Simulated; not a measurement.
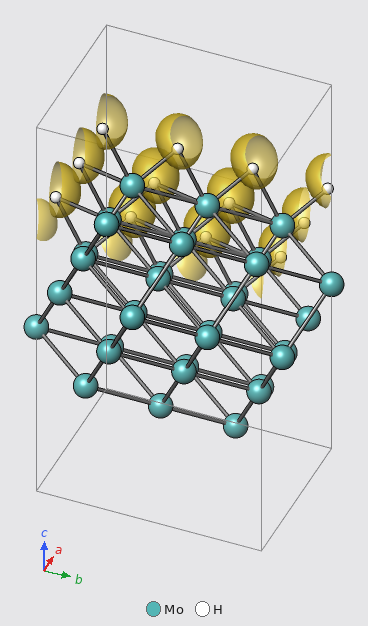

Figure. Mo3H (slab). Isosurface of the ELF at 0.75 (yellow), seen at an oblique angle. Core shells and regions of very low density are left out. Sticks mark near contacts.

Relaxed with some atoms or directions held in place (force components of up to 1.2 eV/Å remain); computed without spin polarisation.

These are results of DFT r2SCAN, scalar-relativistic, plane waves, PAW, not measurements.

Core electrons are frozen (PAW), and the valence fields are smoothed inside the atomic spheres.

```
Mo H
1.0
     2.72835    0.00000    0.00000
    -0.90945    2.57231    0.00000
     0.00000    0.00000   19.79343
Mo H
3 1
Direct
  0.50000 0.50000 0.20209
  0.00000 0.00000 0.31055
  0.50000 0.50000 0.41900
  0.83333 0.00000 0.47720
```

### Where are the electrons localised?

At this value the surface marks out one region around a hydrogen nucleus, counted in one cell of 4 atoms. Counts are for one cell; the picture repeats the cell along the surface.

Values along some short contacts:
Mo–H (1.79 Å): the ELF climbs to about 1 towards the hydrogen. Mo–Mo (2.66 Å): the ELF is about 0.35 at the midpoint.

### Does the calculation make it a metal, or give it a gap?

It is metallic or semimetallic at this level of theory: no gap opens.

A run of the r2SCAN relaxation behind this (4 atoms in its input) needed 3.1 min of wall time on one thread of Arm Neoverse V2, with a peak memory of 0.77 GiB. The command was `dft run input.yaml --threads 1 --pin off --max-ram 3072MiB --backend cpu --events-out ev --progress --plain --runs-dir out`. The host was shared with other jobs. The program was a development build.
